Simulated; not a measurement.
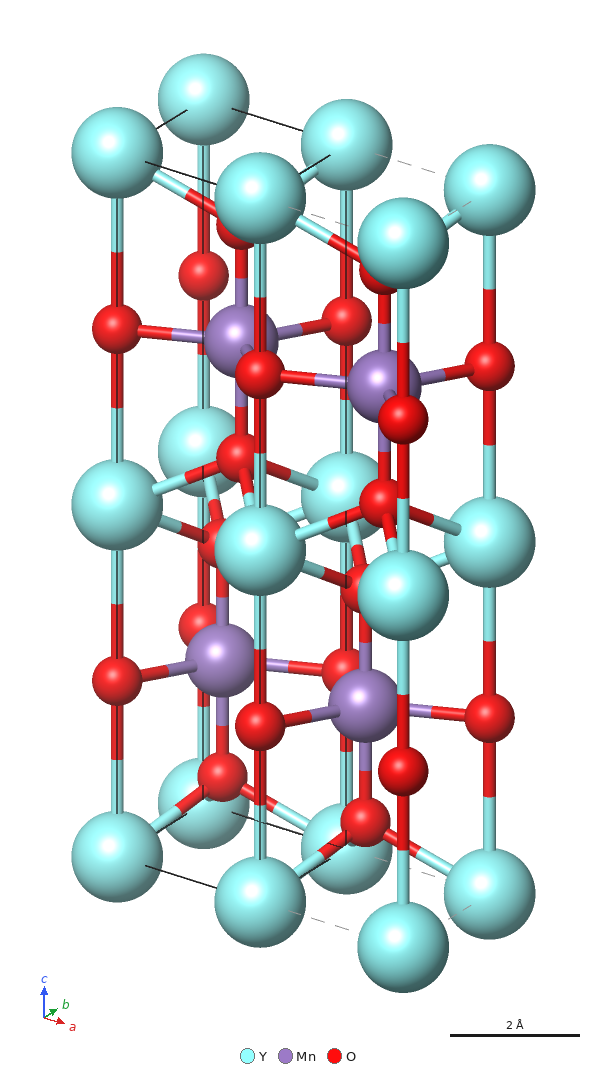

We look at a ball-and-stick model of the crystal slightly off an axis. Shown are 2×1×1 repeats of the conventional unit cell, one of them outlined in solid lines. Cell: a = 3.606 Å, b = 3.606 Å, c = 11.306 Å, α = 90.00°, β = 90.00°, γ = 120.00°.

Chemical formula YMnO3. Space group P6_3/mmc (No. 194), lattice primitive hexagonal. It has 10 atoms to the cell (2 Y, 2 Mn, 6 O). Within bonding distance, the neighbour counts come to Y 8, Mn 5 and O 4 to 5 (mean 4.3).

Starting structure: a measured structure from the Crystallography Open Database. The geometry comes from a coarse first relaxation with DFT PBE, scalar-relativistic, plane waves, PAW.

Run time: the PBE cell relaxation behind this (10 atoms in its input) took 94 s (wall time) on one thread of Arm Neoverse V1, with a peak memory of 0.52 GiB. The host was shared, so the time is rough. The program was a development build.
